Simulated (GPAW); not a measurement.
# TiP (P6_3/mmc) in GPAW: further runs

The runs below take TiP through single point, with LDA, PBEsol.

Everything below comes from runs of GPAW 26.7.0. Logs are shortened: lines on timing, memory, paths and dates and some standing lists are left out, and cuts for length are marked. The log counts tension as positive stress, the text compression.

## (1) The crystal as given

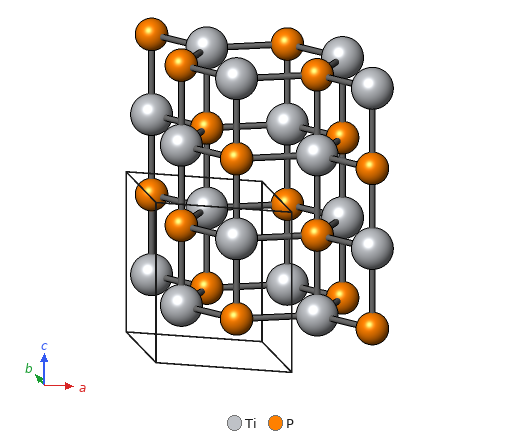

The structure, seen slightly off an axis (titanium light grey, phosphorus orange).

The cell comes from a database or a generator and needn't be the stable form of this composition.

## (2) Single point, LDA

The input, run.py:

```python
from ase import Atoms
from ase.dft.bandgap import bandgap
from ase.io import write
from ase.units import GPa
from gpaw import GPAW, PW

atoms = Atoms(['Ti', 'Ti', 'P', 'P'],
              cell=[[4.2339101657, 0.0, 0.0],
                    [-2.1169550828, 3.6666737608, 0.0],
                    [0.0, 0.0, 4.870924]],
              scaled_positions=[[0.3333333333, 0.6666666667, 0.25],
                                [0.6666666667, 0.3333333333, 0.75],
                                [0.6666666667, 0.3333333333, 0.25],
                                [0.3333333333, 0.6666666667, 0.75]],
              pbc=True)

calc = GPAW(mode=PW(450),
            xc='LDA',
            kpts={'size': (6, 6, 5), 'gamma': True},
            occupations={'name': 'fermi-dirac', 'width': 0.05},
            nbands=33,
            maxiter=120,
            txt='gpaw.txt')
atoms.calc = calc
energy = atoms.get_potential_energy()
forces = atoms.get_forces()
stress = atoms.get_stress()
calc.write('gs.gpw')
write('result.traj', atoms)
print(f'Energy: {energy:.6f} eV')
print('Forces (eV/A):')
print(forces.round(4))
print('Stress (GPa):', (stress / GPa).round(3))
print('Fermi level:', round(calc.get_fermi_level(), 4), 'eV')
print(f'Gap: {bandgap(calc)[0]:.4f} eV, direct: {bandgap(calc, direct=True)[0]:.4f} eV')
```

Potentials or basis: the program's PAW data sets (release 1.2.1) made for this functional, pw.

On the command line:

```console
$ OMP_NUM_THREADS=1 python run.py
```

gpaw.txt:

```text
__  _  _
 | _ |_)|_||  |
 |__||  | ||/\| - 26.7.0

Input parameters:
  mode=PW(ecut=450.00000000000006),
  kpts=MonkhorstPack(size=(6, 6, 5), gamma=True),
  maxiter=120,
  nbands=33,
  occupations=Occupations(name='fermi-dirac', width=0.05),
  xc=XC(name='LDA')

Diagonalizing LCAO Hamiltonian
Converting LCAO to pw mode

        P   Ti

        Ti  P

Atoms  # Å, Bohr magnetons
|   | symbol |         x |        y |        z |    initial magnetic moments |
|---|--------|-----------|----------|----------|-----------------------------|
| 0 |     Ti | -0.000000 | 2.444449 | 1.217731 | ( 0.0000,  0.0000,  0.0000) |
| 1 |     Ti |  2.116955 | 1.222225 | 3.653193 | ( 0.0000,  0.0000,  0.0000) |
| 2 |      P |  2.116955 | 1.222225 | 1.217731 | ( 0.0000,  0.0000,  0.0000) |
| 3 |      P | -0.000000 | 2.444449 | 3.653193 | ( 0.0000,  0.0000,  0.0000) |

Unit cell  # Å
| periodic |         x |        y |        z |  lengths |     angles |
|----------|-----------|----------|----------|----------|------------|
|      yes |  4.233910 | 0.000000 | 0.000000 | 4.233910 |  90.000000 |
|      yes | -2.116955 | 3.666674 | 0.000000 | 4.233910 |  90.000000 |
|      yes |  0.000000 | 0.000000 | 4.870924 | 4.870924 | 120.000000 |

Number of symmetries: 12
Symmetry operations  # r_c * U_cc + t_c -> r_c
|    | kind |            matrix            |
|----|------|------------------------------|
|  0 |  σ   |  1, 1, 0,  0,-1, 0,  0, 0, 1 |
|  1 |  S6  |  1, 1, 0, -1, 0, 0,  0, 0,-1 |
|  2 |  E   |  1, 0, 0,  0, 1, 0,  0, 0, 1 |
|  3 |  C2  |  1, 0, 0, -1,-1, 0,  0, 0,-1 |
|  4 |  C2  |  0, 1, 0,  1, 0, 0,  0, 0,-1 |
|  5 |  C3  |  0, 1, 0, -1,-1, 0,  0, 0, 1 |
|  6 |  S6  |  0,-1, 0,  1, 1, 0,  0, 0,-1 |
|  7 |  σ   |  0,-1, 0, -1, 0, 0,  0, 0, 1 |
|  8 |  σ   | -1, 0, 0,  1, 1, 0,  0, 0, 1 |
|  9 |  i   | -1, 0, 0,  0,-1, 0,  0, 0,-1 |
| 10 |  C3  | -1,-1, 0,  1, 0, 0,  0, 0, 1 |
| 11 |  C2  | -1,-1, 0,  0, 1, 0,  0, 0,-1 |

BZ-sampling:
  Number of BZ points: 180
  Number of IBZ points: 27

  Monkhorst-Pack size: [6, 6, 5]
  Monkhorst-Pack shift: [0.08333333333333333, 0.08333333333333333, 0.0]

K-points  # in reciprocal-cell coordinates
|     |                                coordinates |     weight |
|-----|--------------------------------------------|------------|
|   0 | (  0.00000000,   0.00000000,   0.00000000) | 0.00555556 |
|   1 | (  0.00000000,   0.00000000,   0.20000000) | 0.01111111 |
|   2 | (  0.00000000,   0.00000000,   0.40000000) | 0.01111111 |
|   3 | (  0.16666667,   0.00000000,  -0.40000000) | 0.03333333 |
|   4 | (  0.16666667,   0.00000000,  -0.20000000) | 0.03333333 |
|   5 | (  0.16666667,   0.00000000,   0.00000000) | 0.03333333 |
|   6 | (  0.16666667,   0.00000000,   0.20000000) | 0.03333333 |
|   7 | (  0.16666667,   0.00000000,   0.40000000) | 0.03333333 |
|   8 | (  0.33333333,  -0.16666667,   0.00000000) | 0.03333333 |
|   9 | (  0.33333333,  -0.16666667,   0.20000000) | 0.06666667 |
| ... |                                            |            |
|  26 | (  0.50000000,   0.50000000,   0.40000000) | 0.03333333 |

Plane wave coefficients: 1661
Cutoff: 450.00000000000006 eV

Spin-components: 1 (collinear spins)
Bands:           33
Projectors:      22
Spin-degeneracy: 2
Datatype:        complex128

Parallelization:
  kpt:    1
  domain: 1
  band:   1

Density:
  Valence electrons: 34.0
  Components: 1
  Grid points: [21 21 24]
  Charge: 0.0  # |e|

Potential:
  Grid points: [21 21 24]

species:
  Ti:
    name:    Titanium
    Z:       22.0
    valence: 12
    core:    10
    charge:  0.0  # [|e|]
    compensation charges:
      type: gauss
      rc: 0.38  # [Å]
      lmax: 2
    cutoffs:
      filter: 2.23  # [Å]
      core: 1.02  # [Å]
    projectors
    | kind |    occ | energy [eV] | rcut [Å] |
    |------|--------|-------------|----------|
    |   3s |  2.000 |     -62.257 |    1.270 |
    |   4s |  2.000 |      -4.593 |    1.270 |
    |   3p |  6.000 |     -38.791 |    1.058 |
    |   4p |  0.000 |      -1.536 |    1.058 |
    |   3d |  2.000 |      -4.463 |    1.058 |
    |    d |        |      22.748 |    1.058 |

    Using partial waves for Ti as LCAO basis

  P:
    name:    Phosphorus
    Z:       15.0
    valence: 5
    core:    10
    charge:  0.0  # [|e|]
    compensation charges:
      type: gauss
      rc: 0.30  # [Å]
      lmax: 2
    cutoffs:
      filter: 1.69  # [Å]
      core: 1.81  # [Å]
    projectors
    | kind |    occ | energy [eV] | rcut [Å] |
    |------|--------|-------------|----------|
    |   3s |  2.000 |     -14.015 |    0.953 |
    |   3p |  3.000 |      -5.596 |    0.953 |
    |    s |        |      13.197 |    0.953 |
    |    p |        |      21.615 |    0.953 |
    |    d |        |       0.000 |    0.953 |

    Using partial waves for P as LCAO basis

Reference energy: -64893.109734  # eV

eigensolver:
  PPCG
  Converge bands: occupied
  niter=2

density mixing:
  MSR1-Mixer
  Pratt-step length: 0.05
  Maximum mixing coefficient: 0.75
  Old densities: 10
  SVD Regularization: 0.005
  Good broyden scale: 1.0
  Trust region scale: 1.0
  Backstep threshold: 4.0
  History deletion threshold: 6.0
  Fourier metric: weight=20.0, sigma=0.015

occupation numbers:
  Fermi-Dirac:
    width: 0.0500  # eV

poisson solver:
  ecut: 3600.0000000000005  # eV

xc functional:
  name: None

convergence criteria:
- Maximum [total energy] change in last 3 cyles: 0.0005 eV / valence electron
- Maximum integral of absolute [dens]ity change: 0.0001 electrons / valence electron
- Maximum integral of absolute [eigenst]ate change: 4e-08 eV^2 / valence electron
maximum number of iterations: 120

SCF iterations
|iter     | |      energy | eigst |  dens |
|---------|-|-------------|-------|-------|
|iter:   1| |  -31.508994 | +0.29 |       |
|iter:   2| |  -31.274701 | -2.08 | -1.06 |
|iter:   3| |  -30.662135 | -1.56 | -1.12 |
|iter:   4| |  -30.639712 | -2.59 | -1.55 |
|iter:   5| |  -30.627711 | -3.04 | -1.82 |
|iter:   6| |  -30.627987c| -4.24 | -2.42 |
|iter:   7| |  -30.627985c| -5.50 | -3.16 |
|iter:   8| |  -30.627993c| -6.31 | -3.73 |
|iter:   9| |  -30.627993c| -8.09c| -4.69c|

Converged in 9 steps
Energy contributions relative to reference atoms: (reference = -64893.109734)

Energy contributions:
  Kinetic:          26.888779
  Coulomb:         -26.625210
  Zero:             -0.163373
  External:          0.000000
  Xc:              -30.714971
  Entropy:          -0.026436
  Spinorbit:         0.000000
  ----------------------------
  Free energy:     -30.641211
  Extrapolated:    -30.627993

dipole moment: (0.000002, 0.000003, 0.000004)  # |e|*Ang

Fermi level: 6.644
Eigenvalues  # (at kpt = [0.000, 0.000, 0.000])
| band index |      eig [eV] | occ [0-2] |
|------------|---------------|-----------|
|          0 |       -49.930 |     2.000 |
|        ... |               |           |
|          9 |        -3.116 |     2.000 |
|         10 |         2.665 |     2.000 |
|         11 |         3.324 |     2.000 |
|         12 |         3.324 |     2.000 |
|         13 |         3.917 |     2.000 |
|         14 |         3.917 |     2.000 |
[... 8 lines left out ...]
|         23 |         9.999 |     0.000 |
|         24 |        10.844 |     0.000 |
|        ... |               |           |
|         32 |        17.014 |     0.000 |

No gap
No difference between direct/indirect transitions

Forces  # eV/Ang
|        x |        y |        z |
|----------|----------|----------|
|  0.00000 |  0.00000 | -0.00000 |  # Ti   0
|  0.00000 | -0.00000 |  0.00000 |  # Ti   1
|  0.00000 |  0.00000 | -0.00000 |  # P    2
| -0.00000 |  0.00000 |  0.00000 |  # P    3

Stress tensor  # eV/Ang^3
|         x |         y |        z |
|-----------|-----------|----------|
|  0.036805 | -0.000000 | 0.000000 |
| -0.000000 |  0.036805 | 0.000000 |
|  0.000000 |  0.000000 | 0.041911 |

# Writing to gs.gpw (mode='')
```

Run time: 16 s. Hardware: 1 thread of Intel Xeon 6975P-C (Granite Rapids), shared host; peak memory 0.17 GiB.

What came out:

```
Free energy            : -30.6412 eV
Pressure               : -6.2 GPa
Band gap on the k mesh : none (metal or under the smearing width)
```

Stress tensor (GPa, compression positive):
```
-5.90  0.00  0.00
 0.00 -5.90  0.00
 0.00  0.00 -6.71
```

Levels at points of the mesh, in eV from the Fermi level:
| k point | band 14 | band 15 | band 16 | band 17 | band 18 | band 19 | band 20 | band 21 |
| --- | --- | --- | --- | --- | --- | --- | --- | --- |
| (0.00, 0.00, 0.00) | -2.73 | -2.73 | -0.50 | -0.50 | 0.03 | 0.71 | 1.36 | 1.36 |
| (0.50, 0.50, 0.00) | -2.69 | -2.59 | -1.07 | -1.01 | -0.14 | 0.80 | 0.96 | 1.54 |

Caveat: the cutoff is short for stress and forces, so pressures can be off by a GPa or more.

## (3) Single point, PBEsol

run.py, as its differences from that of step 2:

```diff
@@ -4,3 +4,5 @@
 from ase.units import GPa
-from gpaw import GPAW, PW
+from gpaw import GPAW, PW, setup_paths
+
+setup_paths.insert(0, '.')
 
@@ -17,3 +19,3 @@
 calc = GPAW(mode=PW(450),
-            xc='LDA',
+            xc='PBEsol',
             kpts={'size': (6, 6, 5), 'gamma': True},
```

Potentials or basis: PAW data sets generated in the run's folder for this functional, pw.

On the command line:

```console
$ gpaw-setup -f PBEsol P Ti
$ OMP_NUM_THREADS=1 python run.py
```

It took 17 s on 1 thread of Intel Xeon 6975P-C (Granite Rapids), shared host; peak memory 0.17 GiB.

Results (log left out):

| Item | Value |
| --- | --- |
| Free energy | -29.4723 eV |
| Pressure | -3.4 GPa |
| Band gap on the k mesh | none (metal or under the smearing width) |

Stress tensor (GPa, compression positive):
```
-3.40  0.00  0.00
 0.00 -3.40  0.00
 0.00  0.00 -3.52
```

Levels at points of the mesh, in eV from the Fermi level:
```tsv
k point	band 13	band 14	band 15	band 16	band 17	band 18	band 19	band 20	band 21	band 22
(0.00, 0.00, 0.00)	-3.37	-2.75	-2.75	-0.51	-0.51	0.03	0.69	1.38	1.38	2.82
(0.50, 0.50, 0.00)	-3.20	-2.73	-2.62	-1.10	-1.02	-0.14	0.81	0.97	1.54	1.60
```

Caveat: the cutoff is short for stress and forces, so pressures can be off by a GPa or more.
